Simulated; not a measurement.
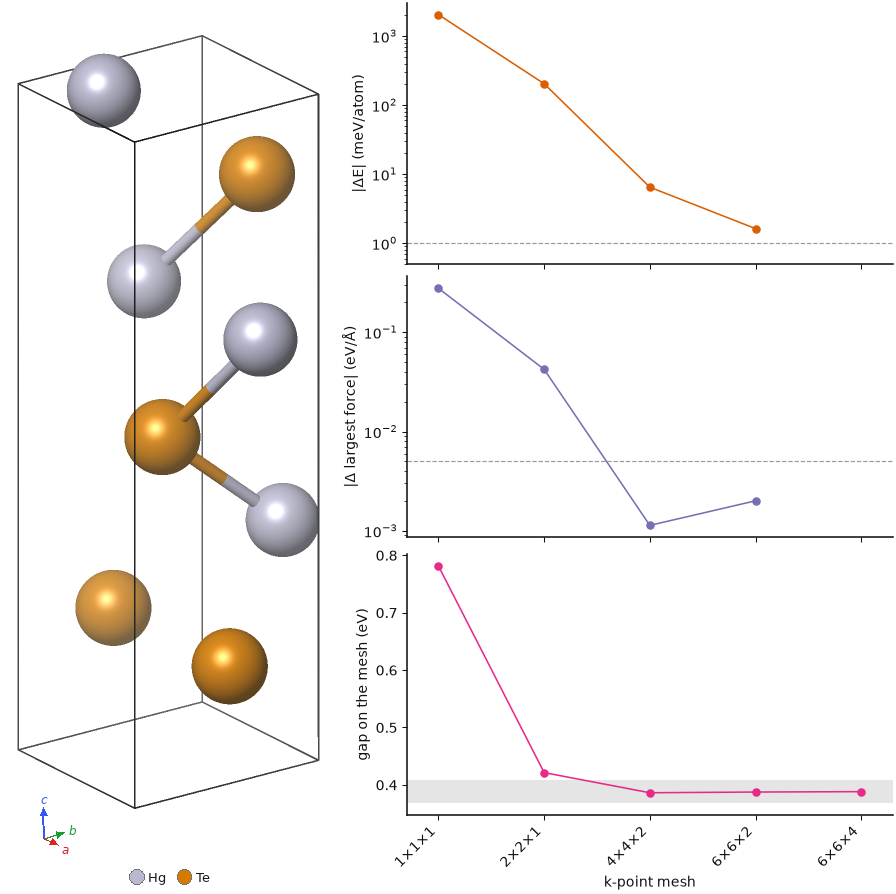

Beside the plot: the structure.

Convergence test: the k-point mesh is varied and all else is held.
System: HgTe (P1, 6 atoms in the cell).
Method: DFT PBE, scalar-relativistic, plane waves, PAW; cutoff 420 eV, Gaussian smearing of 0.02 eV.
ΔE is the free energy less its value at the densest setting, 6×6×4.
Dashed lines or grey bands mark the tolerance: 1 meV/atom, 0.005 eV/Å and 0.02 eV.
The atoms sit off their equilibrium sites.

> What is enough for the free energy to 1 meV/atom?

The free energy at the last setting but one, 6×6×2, is still more than 1 meV/atom from the densest setting's value, so the scan doesn't show it converged. It is off by 2000 meV/atom at 1×1×1, 6.5 meV/atom at 4×4×2 and 1.6 meV/atom at 6×6×2 (always above it). The system has a gap at this level.

> How does the largest force behave (tolerance 0.005 eV/Å)?

The largest force is within 0.005 eV/Å of the densest setting's value from 4×4×2 on. It is off by 0.28 eV/Å at 1×1×1 and 0.042 eV/Å at 2×2×1 (always above it).

> How does the gap on the mesh behave (tolerance 0.02 eV)?

The gap on the mesh is within 0.02 eV of the densest setting's value from 4×4×2 on. It is 0.78 eV at 1×1×1, 0.42 eV at 2×2×1 and 0.39 eV at 6×6×4.

Time and hardware: 5 timed runs behind this (PBE single point; inputs of 6 atoms) took 1.9 to 85 s of wall time each (median 15 s), on one thread of Intel Xeon at 2.7 GHz. Launch command: `dft run input.yaml --threads 1 --pin off --max-ram 2560MiB --backend cpu --events-out ev --progress --plain --runs-dir out`. The hosts were shared, and the program was a development build.
